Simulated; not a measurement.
The structure in question:

```
CELL_PARAMETERS angstrom
2.62167 0.00000 0.00000
0.00000 2.62167 0.00000
0.00000 0.00000 3.86880
ATOMIC_POSITIONS crystal
Mo 0.00000 0.00000 0.00000
Mo 0.50000 0.50000 0.50000
```

### Describe what this structure looks like.

The element is molybdenum. Space group I4/mmm (No. 139), lattice body-centred tetragonal. The cell holds two atoms. The coordination shell of Mo holds twelve Mo in a cuboctahedral arrangement at 2.62 to 2.68 Å. The bonds build a three-dimensional framework.

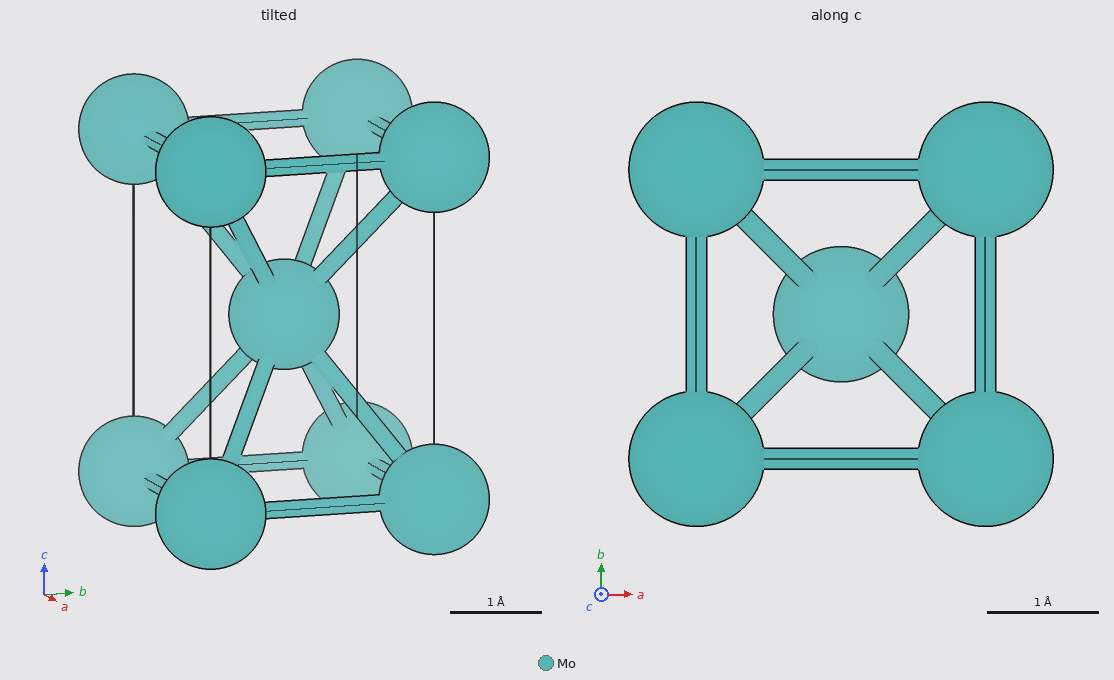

An orthographic ball-and-stick view of the structure, slightly off an axis and along the c axis. The lines enclose the conventional unit cell; boundary atoms appear with their images. Colours: molybdenum teal.

It goes back to a structure as deposited in the Crystallography Open Database. The cell was then strained or its atoms displaced on purpose. An electronic-structure calculation with the program was run on it.

At this level of theory the cell isn't at rest (compressed, at 65 GPa), so its distances can differ from those at equilibrium, the more so the softer the solid.

Timing: the PBE single point behind this took 2.2 s of wall time on one thread (processor not recorded). The command was `dft run input.yaml --threads 1 --pin off --max-ram 1228MiB --backend cpu --events-out ev --progress --plain --runs-dir out`. The program was a development build.
